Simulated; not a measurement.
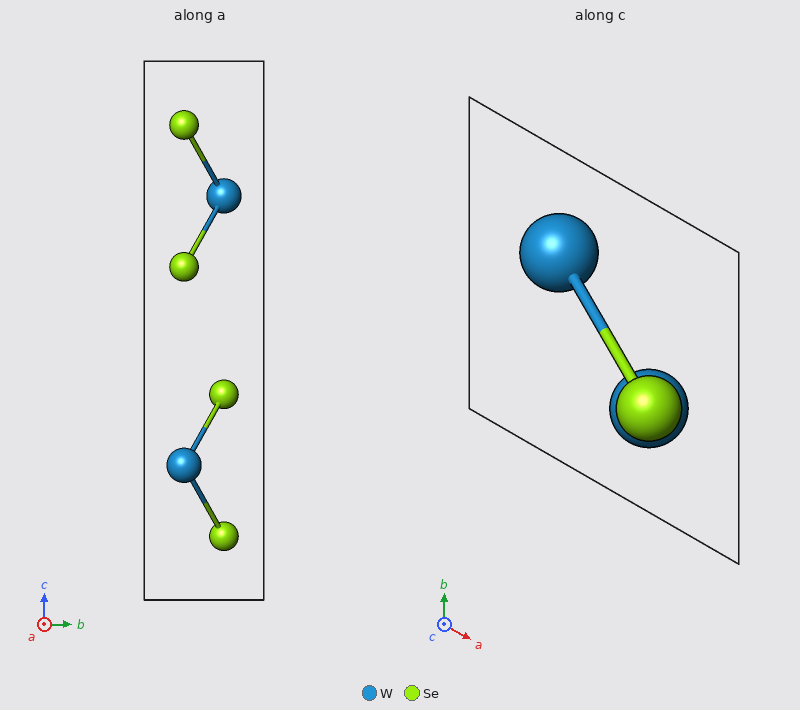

This ball-and-stick model is shown along the a axis and along the c axis. Atoms at the boundary of the conventional unit cell (the box) are drawn once for each face, edge or corner they touch.

WSe$_{2}$, space group P6_3/mmc (No. 194), a = 3.28 Å, b = 3.28 Å, c = 12.79 Å, α = 90.00°, β = 90.00°, γ = 120.00°.

The numbers come from DFT PBE+D3(BJ), scalar-relativistic, plane waves, PAW, using cutoff 420 eV, k-points on a 12×12×2 grid, Gaussian smearing of 0.02 eV, no spin polarisation.

**Predict the gap.**

A semiconductor at this level, with a gap of 0.90 eV on the k-mesh (the true edges may lie between mesh points, so the gap can be somewhat smaller).

Its origin is a structure listed in the Materials Project. Relaxation method: DFT PBE+D3(BJ), scalar-relativistic, plane waves, PAW.

A run of the PBE+D3(BJ) cell relaxation behind this (6 atoms in its input) took 15 s of wall time on one thread of Arm Neoverse V2. The host was shared, so the time is rough. The program was a development build.
